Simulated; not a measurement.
# Single-point calculation of WTe$_{2}$

The run: single-point calculation of WTe$_{2}$ (P-6m2, 9 atoms in the cell). Method and program: DFT PBEsol+D3(BJ), scalar-relativistic, plane waves, PAW, PAW set soft_1, no spin polarisation.

The structure derives from a Materials Project entry. Figures and captions count atoms from 1; the log counts them from 0 in places.

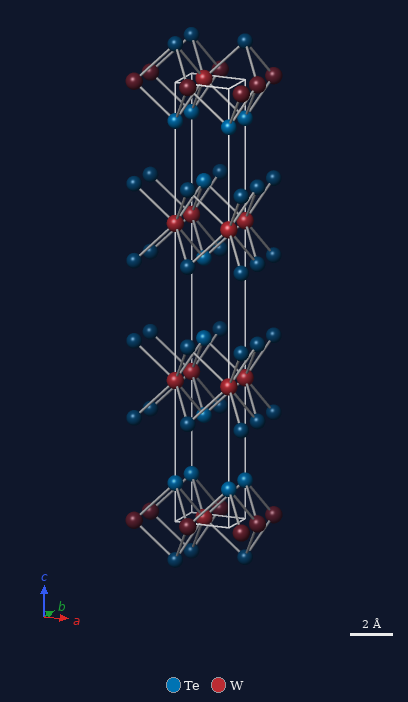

**Figure 1.** The structure (ball-and-stick view of the cell of the calculation, seen slightly off an axis; neighbours outside the cell are drawn fainter). An atom can appear more than once, as a periodic image. Near neighbours in the periodic cell (some may lie outside the picture): Te has 3 W at 2.76 to 2.77 Å; W has 6 Te at 2.76 to 2.77 Å.

## Results in brief

- outcome: converged
- space group (tolerance 0.01 Å): P-6m2 (187)
- electrons treated: 138
- free energy: −72187.4730 eV
- Fermi energy: 12.843 eV
- gap on the k-point mesh: 0.73 eV
- pressure: −7.84 GPa
- largest force (length of the vector): 1.049 eV/Å
- hardware: 4 threads of AMD EPYC (Zen 5), 16 GiB of memory available, shared host
- wall time: 4.6 s (CPU time 17 s)
- peak memory: 0.95 GiB

## Remarks

Warnings of the run: the PAW datasets were made with another functional. Spin–orbit coupling is left out, which matters for W. The cell is under a tension of 7.8 GPa at this level, so it is not at its equilibrium volume.

## Input file
```yaml
crystal:
  lattice:
    - [3.5223611681, 0.0, 0.0]
    - [-1.7611805841, 3.0504542529, 0.0]
    - [0.0, 0.0, 21.3496861031]
  atoms:
    - { symbol: Te, position: [0.0, 0.0, 0.0876507781] }
    - { symbol: Te, position: [0.3333333333, 0.6666666667, 0.5912945679] }
    - { symbol: Te, position: [0.3333333333, 0.6666666667, 0.2333441186] }
    - { symbol: Te, position: [0.3333333333, 0.6666666667, 0.7666558814] }
    - { symbol: Te, position: [0.3333333333, 0.6666666667, 0.4087054321] }
    - { symbol: Te, position: [0.0, 0.0, 0.9123492219] }
    - { symbol: W, position: [0.0, 0.0, 0.6788956289] }
    - { symbol: W, position: [0.0, 0.0, 0.3211043711] }
    - { symbol: W, position: [0.3333333333, 0.6666666667, 0.0] }
basis:
  ecutwfc: 420
kpoints:
  mp_grid: { grid: [9, 9, 2] }
hamiltonian:
  xc: pbesol
  pseudopotentials: { kind: paw, paw: { folder: soft_1 } }
  dispersion: d3bj
scf:
  occupations: { method: gaussian, width: 0.05 }
output:
  forces: true
  stress: true
  eigenvalues: true
  write_density: true
  write_potential: true
  elf: true
  volumetric_format: npy
```

Launched with:
```bash
dft run input.yaml --threads 4 --pin off --max-ram 8192MiB --backend cpu --events-out ev --progress --plain --runs-dir out
```

## Log
```
Warning: [file] the record states the generating functional pbe (its physics header spells it `PBE`), which answers neither for hamiltonian.xc's functional nor for the pbesol family's — results may be inconsistent (PPs are generated against a specific XC)
Warning: [file] the record states the generating functional pbe (its physics header spells it `PBE`), which answers neither for hamiltonian.xc's functional nor for the pbesol family's — results may be inconsistent (PPs are generated against a specific XC)
Engine: dft, x86_64-unknown-linux-gnu
Pseudopotentials: kind: paw
Pseudopotential: Te, paw, valence charge 16, recommended cutoff 420 eV (normal), [file]
Pseudopotential: W, paw, valence charge 14, recommended cutoff 420 eV (normal), [file]
Functional definition: PBEsol
  exchange = pbesol_x
  correlation = pbesol_c
Crystal: 9 atoms, lattice volume = 229.398 Å³
Basis set: ecut = 420 eV, 4445 PW (Γ), exchange–correlation on 48×48×288 points (8 copies of the dense FFT grid, shifted against one another)
Bands: 83, of which v1, the nominal top of the filled ones, is band 69 counted from 1 (68 counted from 0)
Symmetry: 12 space group operations
Space group: P-6m2 (ITA 187), of the structure as read, at distance tolerance 6.1e-5 Å
k-points: 24 of 162 (time reversal used)
Non-local potential: Te, projectors of the file, l = 0: 2, l = 1: 2, l = 2: 2, l = 3: 1
Non-local potential: W, projectors of the file, l = 0: 3, l = 1: 2, l = 2: 2, l = 3: 1
PAW form: soft (Blöchl's): semilocal exchange-correlation on the pseudo side does not see the compensation charge
PAW frozen core: Te, regenerated for the run's functional, and the local potential with it (the file was generated under x = pbe(κ = 0.804, μ = 0.2195149727645171), c = pbe(β = 0.06672455060314922))
PAW frozen core: W, regenerated for the run's functional, and the local potential with it (the file was generated under x = pbe(κ = 0.804, μ = 0.2195149727645171), c = pbe(β = 0.06672455060314922))
PAW one-centre angular grid: Te, 590 points (default); XC on 64 Gauss nodes
PAW one-centre angular grid: W, 590 points (default); XC on 64 Gauss nodes
Initial density: superposition of atomic densities (chi_scale 0.1, normalization cell, long waves kept (reshape's long-wave potential 0.07 eV rms))
Initial wavefunctions: pseudopotential atomic-orbital guess
Functional: x = pbesol(κ = 0.804, μ = 0.12345679012345678), c = pbesol(β = 0.046)
SCF iter   1: F=—  HF=-72188.483612 eV  |F-HF|=—  |Δ(HF+E_count)|=         —  Δρ=3.58e-2  dr2=3.93e0  ethr=3.10e-3  ⟨swp⟩=7.2  Hψ=7699  notcnv=0  defer=1
preconditioner: auto → Resta (q_TF=auto, 2.507 Å⁻¹)  ε∞=6.5  [insulator: Δε(μ)=0.708 eV  Ē_g=7.648 eV  σ=0.050 eV  W_gap=1.00  n_scr=70 (ndim 8)  ℏωp=18.0 eV  f_vac=0.030  D(μ)=0.00/eV (n_scr^D=0)  ε∞_Penn≈6.5]
SCF iter   2: F=—  HF=-72187.722387 eV  |F-HF|=—  |Δ(HF+E_count)|=   7.61e-1  Δρ=1.52e-2  dr2=1.08e0  ethr=2.85e-3  ⟨swp⟩=2.4  Hψ=2737  notcnv=0  defer=132
SCF iter   3: F=—  HF=-72187.534972 eV  |F-HF|=—  |Δ(HF+E_count)|=   1.87e-1  Δρ=8.89e-3  dr2=2.20e-1  ethr=7.86e-4  ⟨swp⟩=2.2  Hψ=2451  notcnv=0  defer=132
SCF iter   4: F=—  HF=-72187.471652 eV  |F-HF|=—  |Δ(HF+E_count)|=   6.33e-2  Δρ=1.14e-3  dr2=4.77e-3  ethr=1.59e-4  ⟨swp⟩=2.2  Hψ=2861  notcnv=0  defer=132
SCF iter   5: F=—  HF=-72187.472641 eV  |F-HF|=—  |Δ(HF+E_count)|=   9.89e-4  Δρ=4.33e-4  dr2=1.32e-3  ethr=3.46e-6  ⟨swp⟩=2.0  Hψ=2736  notcnv=0  defer=132
SCF iter   6: F=—  HF=-72187.472915 eV  |F-HF|=—  |Δ(HF+E_count)|=   2.74e-4  Δρ=3.51e-4  dr2=1.32e-3  ethr=9.57e-7  ⟨swp⟩=2.0  Hψ=2403  notcnv=0  defer=132
SCF iter   7: F=—  HF=-72187.472875 eV  |F-HF|=—  |Δ(HF+E_count)|=   4.02e-5  Δρ=1.03e-4  dr2=1.56e-4  ethr=9.57e-7  ⟨swp⟩=2.0  Hψ=2127  notcnv=0  defer=132
SCF iter   8: F=—  HF=-72187.472887 eV  |F-HF|=—  |Δ(HF+E_count)|=   1.24e-5  Δρ=5.69e-5  dr2=3.95e-5  ethr=1.13e-7  ⟨swp⟩=2.0  Hψ=2258  notcnv=0  defer=132
SCF iter   9: F=—  HF=-72187.473031 eV  |F-HF|=—  |Δ(HF+E_count)|=   1.44e-4  Δρ=1.80e-5  dr2=2.01e-6  ethr=2.86e-8  ⟨swp⟩=2.0  Hψ=2379  notcnv=0  defer=132
SCF iter  10: F=—  HF=-72187.473033 eV  |F-HF|=—  |Δ(HF+E_count)|=   1.82e-6  Δρ=6.30e-6  dr2=2.06e-7  ethr=1.45e-9  ⟨swp⟩=2.0  Hψ=2486  notcnv=0  defer=132
SCF iter  11: F=-72187.473033 eV  HF=-72187.473033 eV  |F-HF|=1.11e-8  |Δ(HF+E_count)|=   1.93e-7  Δρ=2.18e-6  dr2=3.02e-8  ethr=7.25e-11  ⟨swp⟩=16.6  Hψ=14022  notcnv=0
SCF 1 converged in 11 iterations: F = -72187.473033 eV  dr2 = 3.02e-8
  greatest PAW one-centre occupation: 0.999 electrons in one spin orbital (limit 2), on the W atom at site 7 (counted from 0), in its partial waves of l = 0
```

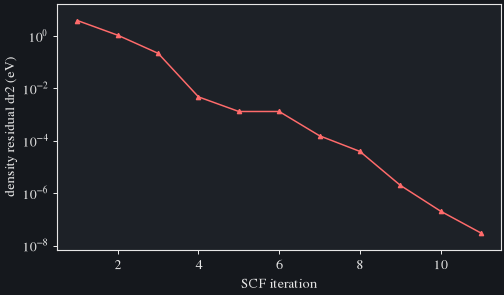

**Figure 2.** Convergence of the self-consistent field: density residual dr2 against the SCF iteration. The residual falls almost steadily, with no more than small rises.

```
SCF converged after 11 iterations
Free energy (F): -72187.473033 eV
Harris-Foulkes:  -72187.473033 eV  (|F-HF|=1.11e-8)
Internal energy: -72187.473033 eV  (E = F + TS)
E sigma→0 (E₀):  -72187.473033 eV
Fermi energy:    12.843078 eV
--- Per-component energies (eV) ---
  E_band       = -1868.409276
  E_kinetic    = 2299.695442
  E_local      = -13115.618425  (includes V_loc(G=0)·N_el)
  E_nonlocal   = 344.888592
  E_hartree    = 6390.277915
  E_xc         = -1525.299840
  E_vxc        = -1303.235390  (∫ρ·V_xc dr)
  E_paw        = -52917.795197  (= ΣΔE_a)
  E_vpaw       = -2874.684544  (= ΣTr[D̂ρ^β])
  E_aug_tail   = 0.000956  (compensation charges beyond the density's cutoff)
  E_ewald      = -13661.880035
  E_disp       = -4.656883  (pairwise vdW)
  E_core_change = 2.914441  (= ΣΔE_core)
  E_smearing   = -0.000000  (= −TS)
  E_closure    = 0.000000  (closes the sum)
  Σ components = -72187.473033   (vs F -72187.473033, Δ=0.00e0)
--- Forces (eV/Å), atoms counted from 1 ---
  atom   1  Te    -0.00000000     0.00000000    -1.00838714
  atom   2  Te     0.00000000    -0.00000000     1.04860322
  atom   3  Te     0.00000000    -0.00000000     1.00853471
  atom   4  Te    -0.00000000    -0.00000000    -1.00853471
  atom   5  Te    -0.00000000    -0.00000000    -1.04860322
  atom   6  Te     0.00000000     0.00000000     1.00838714
  atom   7  W      0.00000000     0.00000000    -0.00110925
  atom   8  W      0.00000000     0.00000000     0.00110925
  atom   9  W     -0.00000000    -0.00000000     0.00000000
  max |Σ_I F_I| component: 1.65e-16 eV/Å
--- Stress (GPa, compression-positive) ---
       -7.069153      -0.000000      -0.000000
       -0.000000      -7.069153      -0.000000
       -0.000000      -0.000000      -9.388630
  P = ⅓ Tr σ = -7.8423 GPa (-78.423 kbar)
--- Band table (eV; the first three rows and the last of 24) ---
  k-point 0: bands = ["-61.5843", "-61.5843", "-61.5829", "-25.8017", "-25.8017", "-25.7963", "-25.7402", "-25.7402", "-25.7379", "-25.7379", "-25.7379", "-25.7379", "-24.2572", "-24.2572", "-24.2487", "-24.2487", "-24.2459", "-24.2459", "-24.2459", "-24.2459", "-24.2194", "-24.2194", "-24.2194", "-24.2194", "-24.2093", "-24.2093", "-24.2047", "-24.2001", "-24.2001", "-24.1988", "-24.1966", "-24.1966", "-24.1961", "-24.1961", "-24.1941", "-24.1940", "-24.1654", "-24.1654", "-24.1649", "-24.1649", "-24.1614", "-24.1589", "-0.9287", "-0.7334", "-0.5939", "0.0757", "0.2825", "0.5926", "5.9238", "6.6789", "7.0221", "9.3783", "9.7254", "10.7178", "10.7178", "10.7410", "10.7410", "10.7416", "10.7416", "11.2516", "11.5648", "11.5648", "11.5900", "11.5900", "11.6197", "11.6197", "11.6351", "12.3195", "12.4003", "15.2678", "15.2678", "15.2921", "15.2921", "15.4409", "15.4409", "15.4723", "15.4723", "15.6755", "15.6755", "15.7187", "15.7187", "17.0549", "17.9505"]
  k-point 1: bands = ["-61.5843", "-61.5843", "-61.5829", "-25.8017", "-25.8017", "-25.7963", "-25.7402", "-25.7402", "-25.7379", "-25.7379", "-25.7379", "-25.7379", "-24.2572", "-24.2572", "-24.2487", "-24.2487", "-24.2459", "-24.2459", "-24.2459", "-24.2459", "-24.2194", "-24.2194", "-24.2194", "-24.2194", "-24.2093", "-24.2093", "-24.2047", "-24.2001", "-24.2001", "-24.1988", "-24.1966", "-24.1966", "-24.1961", "-24.1961", "-24.1941", "-24.1940", "-24.1654", "-24.1654", "-24.1649", "-24.1649", "-24.1614", "-24.1589", "-0.9152", "-0.7825", "-0.5384", "-0.0026", "0.3873", "0.5458", "6.0357", "6.3555", "7.3340", "8.9293", "10.4373", "10.7193", "10.7193", "10.7225", "10.7344", "10.7344", "10.7467", "10.7467", "11.5605", "11.5605", "11.6001", "11.6001", "11.6138", "11.6138", "11.8109", "12.3002", "12.4049", "15.2641", "15.2641", "15.3054", "15.3054", "15.3904", "15.3904", "15.5605", "15.5605", "15.6004", "15.6004", "15.7465", "15.7465", "17.2741", "17.5354"]
  k-point 2: bands = ["-61.5839", "-61.5839", "-61.5825", "-25.8030", "-25.8030", "-25.7977", "-25.7513", "-25.7491", "-25.7491", "-25.7435", "-25.7412", "-25.7412", "-24.2554", "-24.2548", "-24.2497", "-24.2469", "-24.2452", "-24.2452", "-24.2437", "-24.2437", "-24.2191", "-24.2191", "-24.2175", "-24.2175", "-24.2096", "-24.2079", "-24.2047", "-24.2000", "-24.1995", "-24.1979", "-24.1965", "-24.1964", "-24.1964", "-24.1957", "-24.1922", "-24.1921", "-24.1660", "-24.1654", "-24.1650", "-24.1645", "-24.1597", "-24.1572", "-0.7479", "-0.5548", "-0.4152", "0.2112", "0.4105", "0.7088", "6.1370", "6.8772", "7.2163", "9.3280", "9.6713", "10.2233", "10.2674", "10.2769", "10.8507", "10.8551", "10.8869", "10.8938", "11.3056", "11.3117", "11.3381", "11.3633", "11.3764", "11.4191", "11.9057", "12.2013", "12.2222", "14.6177", "14.8008", "14.8537", "14.8904", "14.9149", "14.9894", "15.0213", "15.1834", "15.3327", "15.5402", "15.6076", "15.7067", "17.6383", "18.5834"]
  k-point 23: bands = ["-61.5805", "-61.5805", "-61.5790", "-25.8142", "-25.8142", "-25.8137", "-25.8113", "-25.8113", "-25.8095", "-25.8054", "-25.8032", "-25.8032", "-24.2462", "-24.2450", "-24.2433", "-24.2364", "-24.2364", "-24.2351", "-24.2334", "-24.2334", "-24.2154", "-24.2152", "-24.2111", "-24.2110", "-24.2101", "-24.2101", "-24.2000", "-24.1988", "-24.1952", "-24.1952", "-24.1913", "-24.1865", "-24.1860", "-24.1857", "-24.1788", "-24.1782", "-24.1617", "-24.1611", "-24.1568", "-24.1563", "-24.1468", "-24.1442", "1.7923", "1.7985", "1.8435", "1.9415", "1.9481", "2.0376", "7.2283", "7.2723", "7.2962", "7.4289", "7.5834", "7.6992", "8.1114", "8.2508", "8.4363", "8.4755", "8.6567", "8.7837", "9.1767", "9.2956", "9.5324", "10.2792", "10.3524", "10.5114", "12.1487", "12.2466", "12.4782", "13.5273", "13.5811", "13.5840", "13.5858", "14.2435", "14.5106", "14.9042", "14.9303", "15.0180", "15.7013", "16.3476", "16.4393", "16.8609", "16.8779"]
```

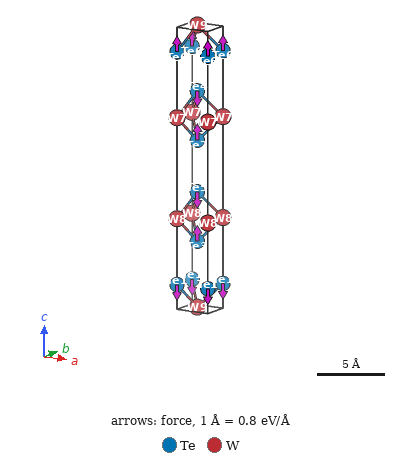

**Figure 3.** Forces on the atoms as pink arrows (ball-and-stick view of the cell of the calculation, seen slightly off an axis; atoms are numbered from 1 in the order of the input); the smallest are left out. The largest act on Te2, Te5 (1.05 eV/Å); Te1, Te3, Te4, Te6 (1.01 eV/Å). The geometry is not a stationary point of this energy.

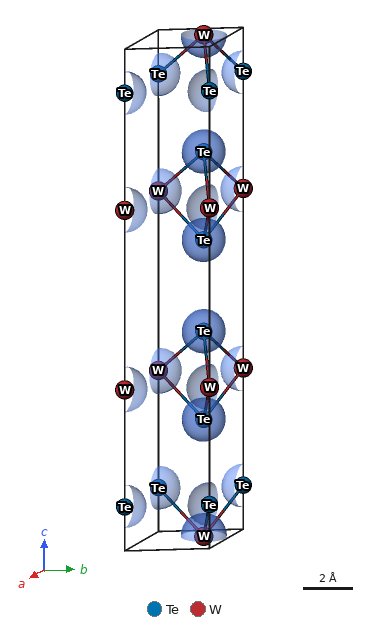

**Figure 4.** Isosurface of the valence electron density at 0.8 e/Å³ (blue), seen slightly off an axis. Sticks mark near contacts. The outline is the cell set on symmetry axes. At this value the density breaks into separate islands; it holds about 65 % of the electrons treated as valence (semicore included). It is pinched off along the Te–W (2.76 Å) contacts. On the grid the lowest density along these lines, outside the cores, is 0.44 e/Å³ (Te–W, 2.76 Å). In a PAW calculation such maps are meaningful between the atoms, not at the nuclei.

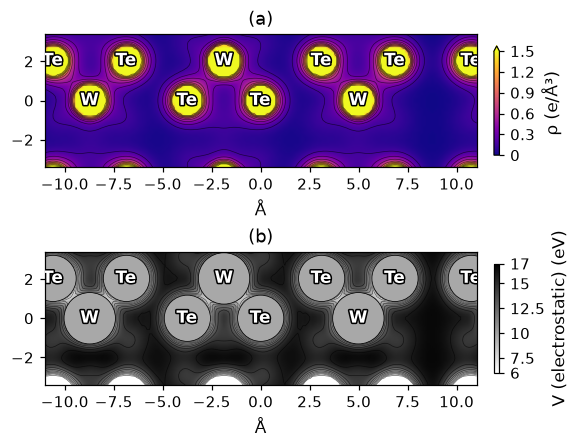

**Figure 5.** (a) valence charge density (pseudo); (b) electrostatic potential energy of an electron on the (110) plane of the conventional cell. Grey discs, where drawn, cover atomic cores. The section cuts through Te and W sites. Te–W (2.76 Å): the density is about 0.45 e/Å³ at the midpoint. Away from the nuclei the density in this plane falls to 0.009 e/Å³ at its lowest. Outside the cores the potential energy rises away from the atoms and is highest about 2.8 Å from the nearest atoms; outside the discs it spans about 11 eV, and its zero is arbitrary.
